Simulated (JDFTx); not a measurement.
**Run report: MgSe, band-structure run**

The run: band-structure run of MgSe (Fm-3m, 2 atoms in the cell). Method and program: Kohn-Sham DFT of a periodic cell, PBEsol, SG15-PBE-1.2, no spin polarisation (JDFTx 1.7.0 (patched build)).

The structure derives from an entry of the Crystallography Open Database.

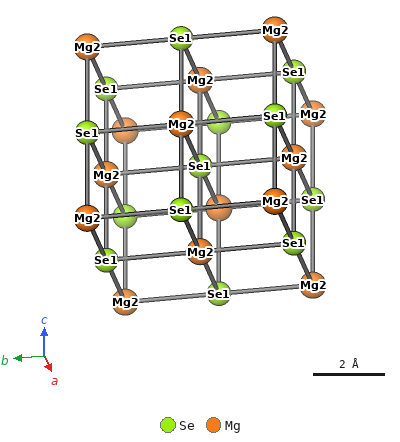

**Figure 1.** The structure (ball-and-stick view of the cell 4 times as large as that of the calculation, set on its symmetry axes, seen at an oblique angle; atoms are numbered from 1 in the order of the input). An atom can appear more than once, as a periodic image. Near neighbours in the periodic cell (some may lie outside the picture): Se has 6 Mg at 2.73 Å; Mg has 6 Se at 2.73 Å.

Summary:

```csv
quantity,value
outcome,converged
space group (tolerance 0.01 Å),Fm-3m (225)
electrons treated,16
gap on the band path,1.67 eV
hardware,"1 thread of Arm Neoverse V2, 24 GiB of memory available, shared host"
wall time,43 s
peak memory,0.09 GiB
```

Notes:

Points of doubt noted for this run: coarse mesh. The k-point mesh may be coarse for a cell of this size, so the results may not be converged.

Input:
```
lattice \
    0.0000000000     5.1504485527     5.1504485527 \
    5.1504485527     0.0000000000     5.1504485527 \
    5.1504485527     5.1504485527     0.0000000000
coords-type Cartesian
ion Se     5.1504485527     5.1504485527     5.1504485527 1
ion Mg     0.0000000000     0.0000000000     0.0000000000 1

ion-species pseudo/Se.upf
ion-species pseudo/Mg.upf
elec-cutoff 40 320
elec-ex-corr gga-PBEsol
elec-smearing Fermi 0.0018374661
elec-n-bands 14
electronic-minimize nIterations 30 energyDiffThreshold 1e-06
davidson-band-ratio 1.3
forces-output-coords Cartesian
include path.kpoints
symmetries none
fix-electron-density run.$VAR

dump-name bands.$VAR
dump End Ecomponents EigStats BandEigs Kpoints Forces
```

File path.kpoints:
```
kpoint +0.0000000000 +0.0000000000 +0.0000000000 0.020000000000
kpoint +0.0714285714 +0.0000000000 +0.0714285714 0.020000000000
kpoint +0.1428571429 +0.0000000000 +0.1428571429 0.020000000000
kpoint +0.2142857143 +0.0000000000 +0.2142857143 0.020000000000
kpoint +0.2857142857 +0.0000000000 +0.2857142857 0.020000000000
kpoint +0.3571428571 +0.0000000000 +0.3571428571 0.020000000000
kpoint +0.4285714286 +0.0000000000 +0.4285714286 0.020000000000
kpoint +0.5000000000 +0.0000000000 +0.5000000000 0.020000000000
kpoint +0.5000000000 +0.0833333333 +0.5833333333 0.020000000000
kpoint +0.5000000000 +0.1666666667 +0.6666666667 0.020000000000
kpoint +0.5000000000 +0.2500000000 +0.7500000000 0.020000000000
kpoint +0.4375000000 +0.3125000000 +0.7500000000 0.020000000000
kpoint +0.3750000000 +0.3750000000 +0.7500000000 0.020000000000
kpoint +0.3281250000 +0.3281250000 +0.6562500000 0.020000000000
kpoint +0.2812500000 +0.2812500000 +0.5625000000 0.020000000000
kpoint +0.2343750000 +0.2343750000 +0.4687500000 0.020000000000
kpoint +0.1875000000 +0.1875000000 +0.3750000000 0.020000000000
kpoint +0.1406250000 +0.1406250000 +0.2812500000 0.020000000000
kpoint +0.0937500000 +0.0937500000 +0.1875000000 0.020000000000
kpoint +0.0468750000 +0.0468750000 +0.0937500000 0.020000000000
kpoint +0.0000000000 +0.0000000000 +0.0000000000 0.020000000000
kpoint +0.0833333333 +0.0833333333 +0.0833333333 0.020000000000
kpoint +0.1666666667 +0.1666666667 +0.1666666667 0.020000000000
kpoint +0.2500000000 +0.2500000000 +0.2500000000 0.020000000000
kpoint +0.3333333333 +0.3333333333 +0.3333333333 0.020000000000
kpoint +0.4166666667 +0.4166666667 +0.4166666667 0.020000000000
kpoint +0.5000000000 +0.5000000000 +0.5000000000 0.020000000000
kpoint +0.5250000000 +0.4500000000 +0.5250000000 0.020000000000
kpoint +0.5500000000 +0.4000000000 +0.5500000000 0.020000000000
kpoint +0.5750000000 +0.3500000000 +0.5750000000 0.020000000000
kpoint +0.6000000000 +0.3000000000 +0.6000000000 0.020000000000
kpoint +0.6250000000 +0.2500000000 +0.6250000000 0.020000000000
kpoint +0.5625000000 +0.2500000000 +0.6875000000 0.020000000000
kpoint +0.5000000000 +0.2500000000 +0.7500000000 0.020000000000
kpoint +0.5000000000 +0.2916666667 +0.7083333333 0.020000000000
kpoint +0.5000000000 +0.3333333333 +0.6666666667 0.020000000000
kpoint +0.5000000000 +0.3750000000 +0.6250000000 0.020000000000
kpoint +0.5000000000 +0.4166666667 +0.5833333333 0.020000000000
kpoint +0.5000000000 +0.4583333333 +0.5416666667 0.020000000000
kpoint +0.5000000000 +0.5000000000 +0.5000000000 0.020000000000
kpoint +0.4791666667 +0.4791666667 +0.5416666667 0.020000000000
kpoint +0.4583333333 +0.4583333333 +0.5833333333 0.020000000000
kpoint +0.4375000000 +0.4375000000 +0.6250000000 0.020000000000
kpoint +0.4166666667 +0.4166666667 +0.6666666667 0.020000000000
kpoint +0.3958333333 +0.3958333333 +0.7083333333 0.020000000000
kpoint +0.3750000000 +0.3750000000 +0.7500000000 0.020000000000
kpoint +0.6250000000 +0.2500000000 +0.6250000000 0.020000000000
kpoint +0.5833333333 +0.1666666667 +0.5833333333 0.020000000000
kpoint +0.5416666667 +0.0833333333 +0.5416666667 0.020000000000
kpoint +0.5000000000 +0.0000000000 +0.5000000000 0.020000000000
```

Launched with:
```bash
jdftx -c 1 -i bands.in -o bands.out
```

Log:
```
*************** JDFTx 1.7.0 (patched build) ***************

Input parsed successfully to the following command list (including defaults):
[... the input with its defaults ...]

---------- Initializing the Grid ----------
R =
[            0      5.15045      5.15045  ]
[      5.15045            0      5.15045  ]
[      5.15045      5.15045            0  ]
unit cell volume = 273.253
G =
[  -0.609965   0.609965   0.609965  ]
[   0.609965  -0.609965   0.609965  ]
[   0.609965   0.609965  -0.609965  ]
Minimum fftbox size, Smin = [  60  60  60  ]
Chosen fftbox size, S = [  60  60  60  ]

---------- Initializing tighter grid for wavefunction operations ----------
R =
[            0      5.15045      5.15045  ]
[      5.15045            0      5.15045  ]
[      5.15045      5.15045            0  ]
unit cell volume = 273.253
G =
[  -0.609965   0.609965   0.609965  ]
[   0.609965  -0.609965   0.609965  ]
[   0.609965   0.609965  -0.609965  ]
Minimum fftbox size, Smin = [  44  44  44  ]
Chosen fftbox size, S = [  48  48  48  ]

---------- Exchange Correlation functional ----------
Initalized PBEsol GGA exchange.
Initalized PBEsol GGA correlation.

---------- Setting up pseudopotentials ----------
Width of ionic core gaussian charges (only for fluid interactions / plotting) set to 0

Reading pseudopotential file 'pseudo/Se.upf':
  'Se' pseudopotential, 'PBE' functional
  Generated using ONCVPSP code by D. R. Hamann
  6 valence electrons, 0 orbitals, 6 projectors, 602 radial grid points, with lMax = 2
  Core radius for overlap checks: 2.56 bohrs.

Reading pseudopotential file 'pseudo/Mg.upf':
  'Mg' pseudopotential, 'PBE' functional
  Generated using ONCVPSP code by D. R. Hamann
  10 valence electrons, 0 orbitals, 4 projectors, 602 radial grid points, with lMax = 1
  Core radius for overlap checks: 2.17 bohrs.

Initialized 2 species with 2 total atoms.

Folded 50 k-points by 1x1x1 to 50 k-points.

---------- Setting up k-points, bands, fillings ----------
No reducable k-points.
Computing the number of bands and number of electrons
Calculating initial fillings.
nElectrons:  16.000000   nBands: 14   nStates: 50

----- Setting up reduced wavefunction bases (one per k-point) -----
average nbasis = 3299.280 , ideal nbasis = 3301.788

---------- Setting up ewald sum ----------
Optimum gaussian width for ewald sums = 2.339245 bohr.
Real space sum over 1331 unit cells with max indices [  5  5  5  ]
Reciprocal space sum over 2197 terms with max indices [  6  6  6  ]

---------- Allocating electronic variables ----------
Reading n from file 'run.n' ... done
Initializing wave functions:  (No orbitals for LCAO)  bandwidth-limited random numbers

----------- Band structure minimization -------------
Minimization will be done independently for each quantum number.

---- Minimization of quantum number:     0  [ +0.0000000 +0.0000000 +0.0000000 ]  0.040000000 ----
BandDavidson: Iter:   0  Eband: +0.213247145493256
BandDavidson: Iter:   1  Eband: +0.005621556324905  dEband: -2.076256e-01
BandDavidson: Iter:   2  Eband: -0.086665441329561  dEband: -9.228700e-02
BandDavidson: Iter:   3  Eband: -0.106578734321894  dEband: -1.991329e-02
[... 686 lines of inner loops ...]
BandDavidson: Iter:   9  Eband: -0.107163742418939  dEband: -2.261422e-06
BandDavidson: Iter:  10  Eband: -0.107164265269414  dEband: -5.228505e-07
BandDavidson: Converged (dEband<1.000000e-06)
	FillingsUpdate:  mu: +0.278198082  nElectrons: 16.000000

Dumping 'bands.eigStats' ...
	eMin: -2.518320 at state 19 ( [ +0.046875 +0.046875 +0.093750 ] spin 0 )
	HOMO: +0.246211 at state 20 ( [ +0.000000 +0.000000 +0.000000 ] spin 0 )
	mu  : +0.278198
	LUMO: +0.307540 at state 7 ( [ +0.500000 +0.000000 +0.500000 ] spin 0 )
	eMax: +0.758766 at state 8 ( [ +0.500000 +0.083333 -0.416667 ] spin 0 )
	HOMO-LUMO gap: +0.061329
	Optical gap  : +0.089808 at state 20 ( [ +0.000000 +0.000000 +0.000000 ] spin 0 )
Done!
```
